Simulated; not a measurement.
Zr16BO32 (cell with a defect)

Zr16BO32 (cell with a defect), 49 atoms, a = 8.98 Å, b = 8.98 Å, c = 8.98 Å, α = 107.28°, β = 110.35°, γ = 110.81°.

Spin-polarised.

The calculation used DFT PBE, scalar-relativistic, plane waves, PAW.

Core electrons are frozen (PAW), and the valence fields are smoothed inside the atomic spheres.

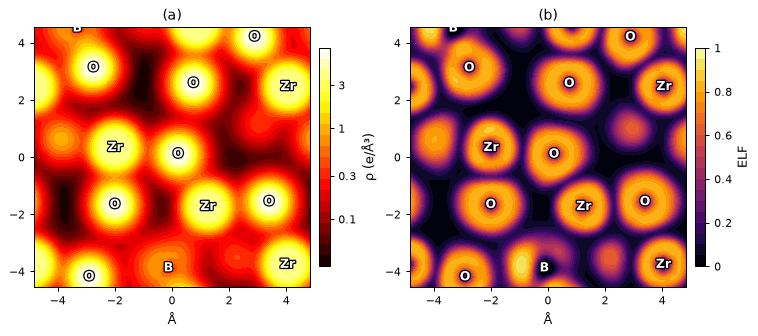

Figure 1. (a) valence charge density (pseudo); (b) ELF on the (001) plane of the calculation cell.

### What does the map show?

- Atoms in the plane: Zr, O and B.
- Atoms just off the plane (O, 0.7 Å away) can leave unmarked features too.
- Zr–O (2.00 Å): ρ is about 0.87 e/Å³ halfway; the ELF peaks at about 0.80 in the valence shell of O, 0.6 Å from its nucleus, and drops to about 0.25 between the two atoms: no localised pair shows between them.
- B–O (1.49 Å): ρ at the midpoint is about 1.5 e/Å³; the ELF peaks at about 0.85 between the atoms; a shared but strongly polarised pair.
- Zr–O (2.10 Å): ρ is about 0.68 e/Å³ halfway; the ELF peaks at about 0.85 in the valence shell of O, 0.6 Å from its nucleus, and drops to about 0.20 between the two atoms: no localised pair shows between them.
- Zr–O (2.11 Å): the density is about 0.66 e/Å³ at the midpoint; the ELF peaks at about 0.85 in the valence shell of O, 0.6 Å from its nucleus, and drops to about 0.20 between the two atoms (no shared electron pair shows on this line).
- Zr–O (2.18 Å): the density is about 0.55 e/Å³ at the midpoint; the ELF peaks at about 0.85 in the valence shell of O, 0.6 Å from its nucleus, and drops to about 0.20 between the two atoms: no shared electron pair shows on this line.
- Between the atoms the lowest density in this plane is 0.03 e/Å³.
- The features right at Zr lie inside the PAW spheres, where the map follows smoothed inner orbitals and isn't to be read closely.

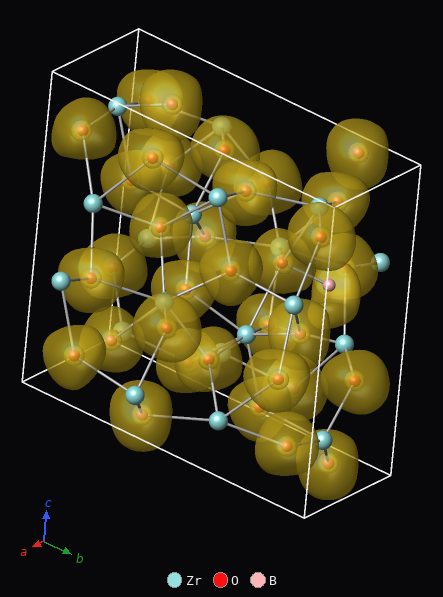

Figure 2. Isosurface of the ELF at 0.6 (yellow), seen slightly off an axis. Only the valence region is drawn (cores and ρ < 0.01 e/Å³ removed). Sticks mark near contacts.

### Identify the bonds, lone pairs and shells in this picture.

At this value the surface marks out two regions on O in which the atom's valence shell and bonds are merged, one region wrapped around B (its valence shell) and 30 regions wrapped around O (the valence shell of each), counted in one cell of 49 atoms. Any copies at cell faces, edges or corners count once.


B–O (1.43 Å): the ELF peaks at about 0.85 between the atoms: a polar covalent bond.

### Does the calculation make it a metal, or give it a gap?

It is gapped, with a Kohn–Sham gap of 0.45 eV at the computed k-points (the band edges may lie off the mesh, which would make the gap smaller).

Timing: the PBE relaxation behind this (49 atoms in its input) needed 14 min (wall time) on 4 threads of Arm Neoverse V2, with a peak memory of 3.1 GiB. Launch command: `dft run input.yaml --threads 4 --pin off --max-ram 10240MiB --backend cpu --events-out ev --progress --plain --runs-dir out`. The host was shared, so the time is rough. The program was a development build.
